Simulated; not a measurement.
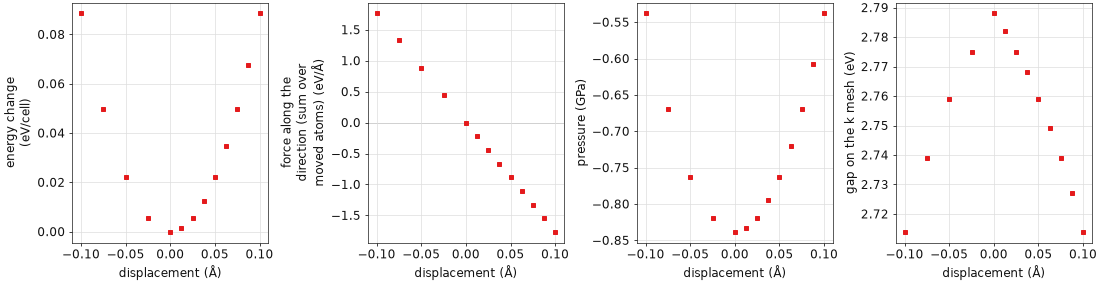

Plotted: energy change, force along the direction (sum over moved atoms), pressure and gap on the k mesh against displacement for AlGa₃N₄, space group P-43m (No. 215).

Starting cell:
```xyz
8
Lattice="4.4717 0.0000 0.0000 0.0000 4.4717 0.0000 0.0000 0.0000 4.4717" Properties=species:S:1:pos:R:3 pbc="T T T"
Al    0.0000    0.0000    0.0000
Ga    2.2358    2.2358    0.0000
Ga    2.2358    0.0000    2.2358
Ga    0.0000    2.2358    2.2358
N     3.3793    3.3793    1.0924
N     3.3793    1.0924    3.3793
N     1.0924    3.3793    3.3793
N     1.0924    1.0924    1.0924
```

How it was computed, with an electronic-structure code: one atom of a crystal moved along a line, all else fixed, by plane-wave density functional theory with PAW datasets, free energies less that of the undisturbed cell, pressure positive in compression; scalar-relativistic. Level: r2SCAN, no spin polarisation.

```tsv
setting	value
wave cutoff	500 eV
k mesh	6×6×6
occupations	Gaussian
smearing width	0.05 eV
k shift	(0, 0, 0) (mesh steps)
start	as given
moved atom	2
direction	(0, 0, 1) (Cartesian unit vector)
```

The points at displacement −0.075, −0.025, 0.05 and 0.1 follow from computed ones by symmetry.

Is the starting structure at a minimum along this coordinate?

Yes: the energy rises on both sides of the starting structure, which is therefore a minimum along this path.

Read off the course of the force along the direction (sum over moved atoms).

It falls from 1.76 eV/Å at displacement −0.1000 Å to −1.76 eV/Å at 0.1000 Å, and changes sign near 0.000 Å.

What does the pressure do across the range?

It goes from −0.538 GPa at displacement −0.1000 Å to −0.538 GPa at 0.1000 Å, not monotonically, with a low of −0.838 GPa at 0.0000 Å.

Does the gap close anywhere in the range?

It stays open and runs from 2.714 eV at displacement −0.1000 Å to 2.714 eV at 0.1000 Å, with its largest value, 2.788 eV, at 0.0000 Å.

What does the calculation give for the harmonic force constant k (E = k x²/2 near the start)?

17.8 eV/Å².

Note: reference crystal is not relaxed.

Time and hardware: 9 of the runs behind this (r2SCAN single point; inputs of 8 atoms) took 7.9 to 27 s of wall time each (median 21 s), on 2 threads of Arm Neoverse V2. Launch command: `dft run input.yaml --threads 2 --pin off --max-ram 5120MiB --backend cpu --events-out ev --progress --plain --runs-dir out`. The hosts were shared, and the program was a development build.
